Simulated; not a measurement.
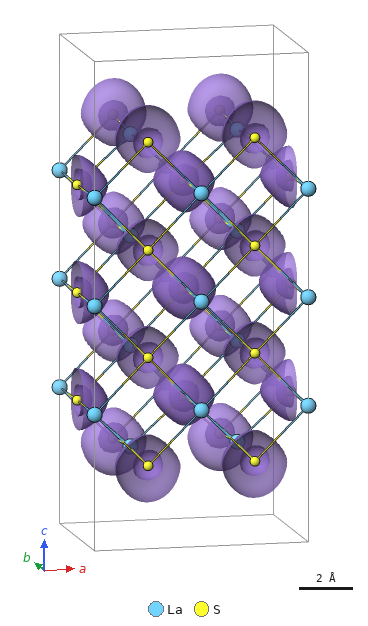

LaS (slab). Isosurface of the ELF at 0.75 (purple), seen slightly off an axis. Only the valence region is drawn (cores and ρ < 0.01 e/Å³ removed). Sticks mark near contacts.

Computed without spin polarisation.

Method: DFT r2SCAN, scalar-relativistic, plane waves, PAW.

In a PAW calculation such maps are meaningful between the atoms, not at the nuclei.

**What do the ELF domains correspond to?**

The ELF exceeds this value in seven regions wrapped around S (the valence shell of each), counted in one cell of 14 atoms. Counts are for one cell; the picture repeats the cell along the surface. Along the contacts the grid gives the following. La–S (2.80 Å): the ELF peaks at about 0.85 in the valence shell of S, 0.8 Å from its nucleus, and drops to about 0.20 between the two atoms (no shared electron pair shows on this line). La–S (2.91 Å): the ELF peaks at about 0.85 in the valence shell of S, 0.8 Å from its nucleus, and drops to about 0.10 between the two atoms; no localised pair shows between them.

Time and hardware: the r2SCAN relaxation behind this (14 atoms in its input) needed 24 min on 2 threads of Intel Xeon at 2.5 GHz (Skylake/Cascade Lake), with a peak memory of 2.9 GiB. The host was shared with other jobs. The program was a development build.
